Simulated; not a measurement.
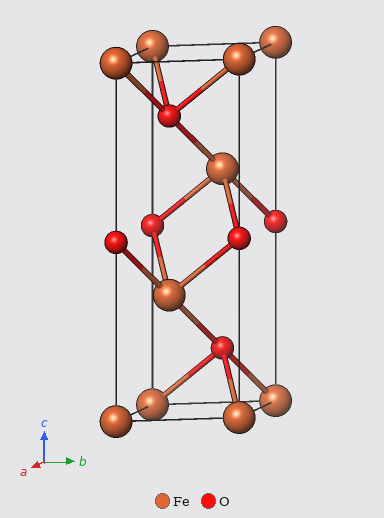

Shown here is a ball-and-stick view of the crystal, taken slightly off an axis. The edges of the conventional unit cell are marked. Cell: a = 2.86 Å, b = 2.86 Å, c = 8.20 Å, α = 90.00°, β = 90.00°, γ = 120.00°.

The cell started as a structure listed in the Materials Project. Earlier steps of the study may have refined or changed the cell and positions. An electronic-structure calculation with the program was run on it.

### What is this?

The formula is FeO. The structure has R-3m (No. 166) symmetry and a rhombohedral (trigonal R) lattice. Cell content 3 Fe, 3 O; Z = 3. Fe is linked to six O in a distorted octahedral arrangement at about 2.1 Å. O bonds to six Fe in a distorted octahedral arrangement at about 2.1 Å. Some metal-metal contacts may not be counted. The bonds build a three-dimensional framework.

Method used: DFT PBE, scalar-relativistic, plane waves, PAW. It ran with wavefunction cutoff 420 eV, k-points about 0.16 Å⁻¹ apart, Gaussian smearing of 0.1 eV, collinear spins.

### Which atoms carry magnetic moments in this run, and how do they order?

The state reached is antiferromagnetic. Sizes: Fe 3.3 μB; net moment 0.0 μB in the run's cell of 4 atoms.

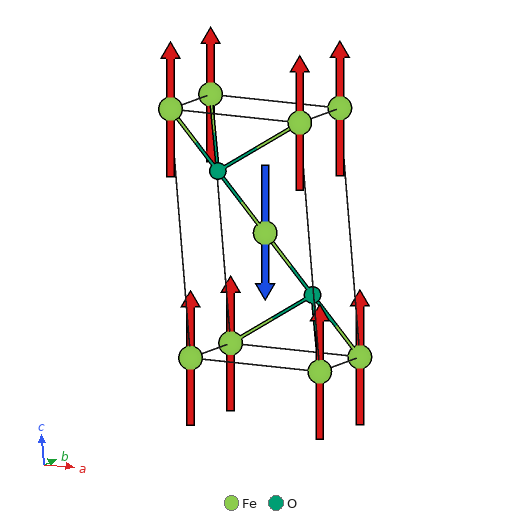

Site moments above 0.25 μB as arrows, small induced ones on non-metal atoms left out (red along the largest or up, blue against, purple across). The run's cell of 4 atoms is drawn, so axes and origin can differ from the first picture.

### Metal or not?

No gap: in this calculation bands cross the Fermi level.

### Give the Bader charge of each element.

Fe +1.28 e; O -1.28 e.

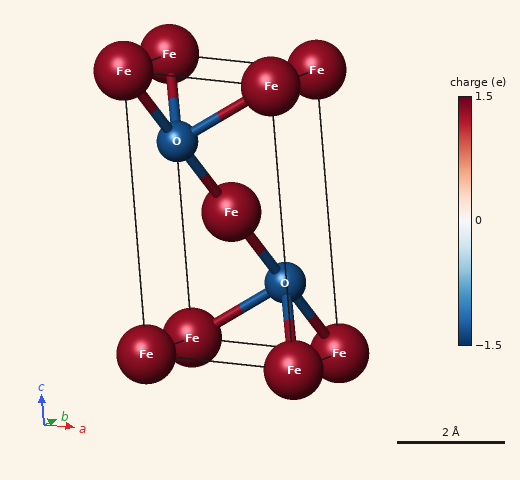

The atoms coloured by those charges. The run's cell of 4 atoms is drawn, so axes and origin can differ from the first picture.

### Does this geometry sit at a stationary point of the energy?

Yes. All forces vanish to within 0.01 eV/Å. The pressure is 0.0 GPa, close to zero.

Timing: the run behind this (4 atoms in its input, 2 SCF iterations) took 1.7 min of wall time on one thread (processor not recorded). The program was a development build.
